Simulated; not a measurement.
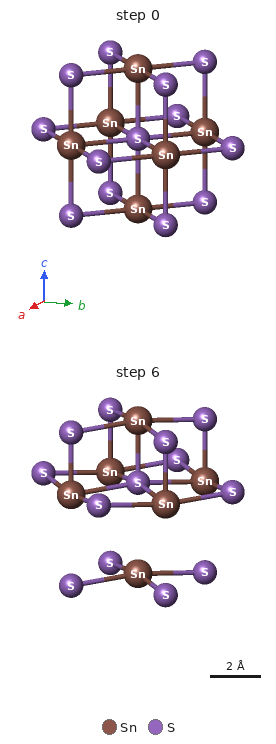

The structure of a slab of composition SnS (cut from the Fm-3m phase) before (top) and after (bottom) a relaxation, at one scale.

Style: ball-and-stick. Shown: the atoms within 4.2 Å of the atom that moves most (axes of the 2 × 2 repeat of the cell, outlined in the plane, without the vacuum), slightly off an axis.

Case: (1 0 0) slab, atoms relaxed. The slab is the (1 0 0) face of SnS.

Theory: DFT PBE, scalar-relativistic, plane waves, PAW. Set-up: plane-wave cutoff 420 eV; k-point mesh 8 × 8 × 1; occupations gaussian; smearing width 0.05 eV; no spin polarisation; dipole correction; atoms relaxed in a fixed cell; force threshold 0.02 eV/Å; at most 60 steps.

Q: Describe what moved and what it gained.

A: The largest moves relative to the layer's centre, 0.54 Å, are those of S atoms. By element the largest moves are S 0.54 Å, Sn 0.32 Å. The cell stays as it was. Among the contacts that change: S–Sn 2.925 → 3.788 Å, S–Sn 2.925 → 2.587 Å, S–Sn 2.925 → 2.934 Å. Among the angles between lasting bonds that change: Sn–S–Sn 180.0° → 171.3°, S–Sn–S 180.0° → 171.4°, Sn–S–Sn 90.0° → 94.4°. Over 6 geometry steps the energy falls by 0.479 eV per cell of the calculation. The largest force component goes from 0.54 to 0.0088 eV/Å. The run may lie on a higher electronic state than the lowest, so the end point isn't shown to be the ground-state structure. The run took 7.2 min on 1 thread of Intel(R) Xeon(R) Processor @ 2.50GHz (Skylake/Cascade Lake) (shared host), peak memory 0.64 GiB.
